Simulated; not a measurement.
System: MgB₂, space group P6/mmm (No. 191).

The given structure:
```xyz
3
Lattice="3.0728 0.0000 0.0000 -1.5364 2.6611 0.0000 0.0000 0.0000 3.5318" Properties=species:S:1:pos:R:3 pbc="T T T"
Mg    0.0000    0.0000    0.0000
B     1.5364    0.8870    1.7659
B     0.0000    1.7741    1.7659
```

Computed with an electronic-structure code: energy, stress and cell of a relaxed crystal along a series of strains, atoms and what the cell freedom names relaxed within the symmetry; plane waves with PAW datasets, Γ-centred k mesh; energies extrapolated to zero smearing. Level: PBE, no spin polarisation.

wave cutoff 420 eV; k mesh 15×15×12; occupations Gaussian; smearing width 0.1 eV; strain kind biaxial in the ab plane; cell freedom length and tilt of c free.

What does the calculation give for the energy change and volume change against strain? The strain takes the values −4.5, −3.0, −1.5, 0.0, 1.5, 3.0, 4.5 %.

The energy rises on both sides of the starting structure, which is therefore the lowest of these points. The energy change is 66.73 meV/atom at strain −4.5 % and 49.87 meV/atom at 4.5 %; the lowest computed point is at strain 0.0 % (0.00 meV/atom), and no other minimum shows. The volume change rises from −8.11 % at strain −4.5 % to 7.49 % at 4.5 %. The solid is metallic at every point.

| strain (%) | energy change (meV/atom) | volume change (%) |
| --- | --- | --- |
| −4.5 | 66.73 | −8.11 |
| −3.0 | 28.59 | −5.50 |
| −1.5 | 6.63 | −2.72 |
| 0.0 | 0.00 | 0.00 |
| 1.5 | 5.93 | 2.40 |
| 3.0 | 22.79 | 4.91 |
| 4.5 | 49.87 | 7.49 |

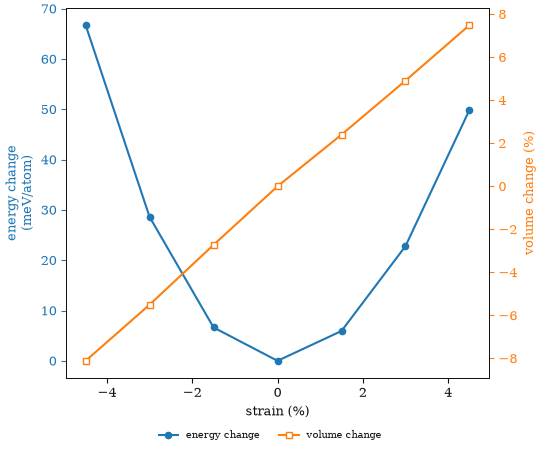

Wall-clock times with 3 atoms in the input: PBE single point, 5.5 s; PBE cell relaxation (6 runs), 19 to 40 s each. They ran on one thread (processor not recorded). Each time covers all that its run computed. The program was a development build.
